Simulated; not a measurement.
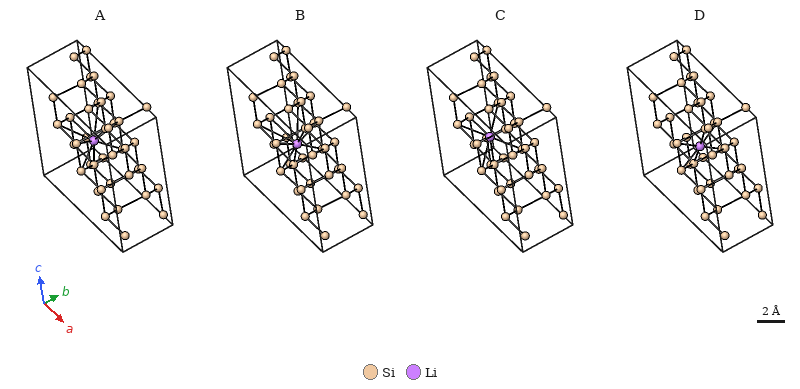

4 geometries from one relaxation of a defect cell of composition LiSi₃₂, in shuffled order. A ball-and-stick model of the cell of the calculation (origin shifted), seen slightly off an axis.

Case: Li interstitial, charge +0, atoms relaxed.

Level of theory: DFT PBE, scalar-relativistic, plane waves, PAW. Set-up: plane-wave cutoff 420 eV; k-point mesh 2 × 2 × 2; occupations gaussian; smearing width 0.02 eV; mesh shifted by (0.5, 0.5, 0.5); collinear spin; atoms relaxed in a fixed cell; force threshold 0.02 eV/Å; at most 60 steps.

### Put them in the order of the run, from the start to the converged end.

D, B, A, C. They are steps 0, 3, 5, 9, at +1.020 eV per cell of the calculation, +0.515 eV per cell of the calculation, +0.248 eV per cell of the calculation relative to the last. The largest move is that of the Li atom, 1.13 Å roughly along −a. Largest moves by element: Li 1.13 Å, Si 0.10 Å. The cell doesn't change. Near-neighbour distances that change, for instance: Li–Si 3.529 → 2.453 Å, Li–Si 3.606 → 2.748 Å, Li–Si 3.519 → 2.748 Å, Li–Si 3.478 → 2.748 Å. New bonds form: Li–Si (3.53 → 2.45 Å). Bond angles that change, for instance: Si–Li–Si 177.0° → 125.3°, Si–Li–Si 176.0° → 125.3°, Si–Li–Si 174.0° → 125.3°. Over 8 accepted moves (9 points after the start) the energy falls by 1.020 eV per cell of the calculation. The largest force component goes from 1.7 to 0.0048 eV/Å. 1 step only repeated the SCF at the same geometry.

Run time: a run of the PBE relaxation behind this (33 atoms in its input) needed 2 min of wall time on 4 threads of Intel Xeon 6975P-C (Granite Rapids), with a peak memory of 1.8 GiB. Command: `dft run input.yaml --threads 4 --pin off --max-ram 8192MiB --backend cpu --events-out ev --progress --plain --runs-dir out`. The host was shared, so the time is rough. The program was a development build.
